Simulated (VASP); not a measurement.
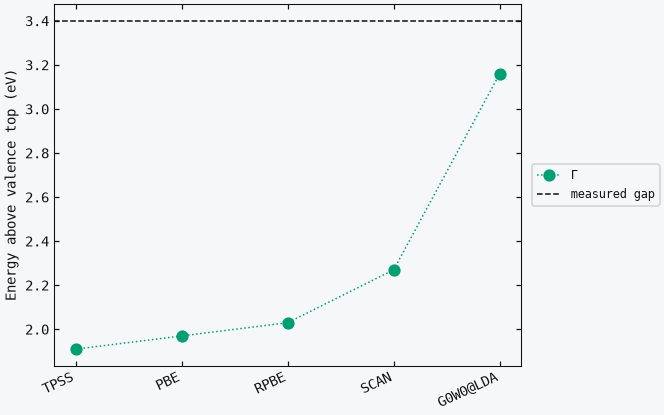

Lowest conduction level at Γ, counted from the valence-band top at Γ, by several methods on one cell of wurtzite GaN, space group P6_3mc (No. 186), 4 atoms in the cell; a = 3.180 Å, c = 5.166 Å (hexagonal axes). All runs are without spin-orbit coupling and carry no moments. The cell is at 7 GPa in PBE. The dashed line is the measured gap, 3.40 eV at 300 K (arXiv:1710.05670).

> How far does each method lie from the measured gap?

The misses are −1.49 eV for TPSS, −1.43 eV for PBE, −1.37 eV for RPBE, −1.13 eV for SCAN and −0.24 eV for G0W0@LDA. G0W0@LDA is closest on these settings. The measured value also holds zero-point and thermal shifts and spin-orbit coupling, which these runs lack.

> How do the methods rank at Γ?

From low to high: TPSS 1.91, PBE 1.97, RPBE 2.03, SCAN 2.27, G0W0@LDA 3.16 eV.

| method | program | Γ (eV) |
| --- | --- | --- |
| TPSS | VASP | 1.91 |
| PBE | VASP | 1.97 |
| RPBE | VASP | 2.03 |
| SCAN | VASP | 2.27 |
| G0W0@LDA | VASP | 3.16 |

Settings. TPSS: VASP PAW PBE potentials, release 64 (Ga_d, N), 10×10×5 k mesh, 520 eV cutoff, Fermi-Dirac smearing of 0.05 eV (VASP). PBE: VASP PAW PBE potentials, release 64 (Ga_d, N), 10×10×5 k mesh, 520 eV cutoff, Gaussian smearing of 0.03 eV (VASP 6.6.1). RPBE: VASP PAW PBE potentials, release 64 (Ga_d, N), 10×10×5 k mesh, 520 eV cutoff, Fermi-Dirac smearing of 0.05 eV (VASP). SCAN: VASP PAW PBE potentials, release 64 (Ga_d, N), 10×10×5 k mesh, 520 eV cutoff, Fermi-Dirac smearing of 0.05 eV (VASP). G0W0@LDA: LDA, VASP PAW LDA potentials, release 64 (Ga_d_GW, N_GW), 5×5×3 k mesh, 450 eV cutoff, Gaussian smearing of 0.01 eV (VASP), G0W0 with cutoff of the response function 120 eV, frequency points 64, empty bands 79 and GW iterations 1.

These are five of the 19 methods that were run on this cell. Runs that lie over 0.07 eV from the median of the programs for their method weren't drawn. LDA, GGA and most meta-GGA functionals understate gaps. TPSS, RPBE and SCAN: the PAW data sets were made with another functional. G0W0@LDA: the k mesh is coarse, so the values aren't converged. G0W0@LDA: bands, screening cutoff and mesh are small and nothing is extrapolated, so the quasiparticle values aren't converged. The GW values are at finite bands, cutoffs and mesh, short of the basis limit.

Cost: 5 of the runs behind this (VASP; inputs of 4 atoms) needed 30 s to 7.8 min of wall time each (median 3 min), on one MPI rank of various AMD EPYC and Intel Xeon processors. For example: PBE single point, 30 s; RPBE band structure, 74 s; TPSS band structure, 4.4 min; SCAN band structure, 7.8 min. Launch command: `mpirun -np 1 vasp_std > vasp.out`. Each time covers all that its run computed. The hosts were shared with other jobs, which can slow a run.
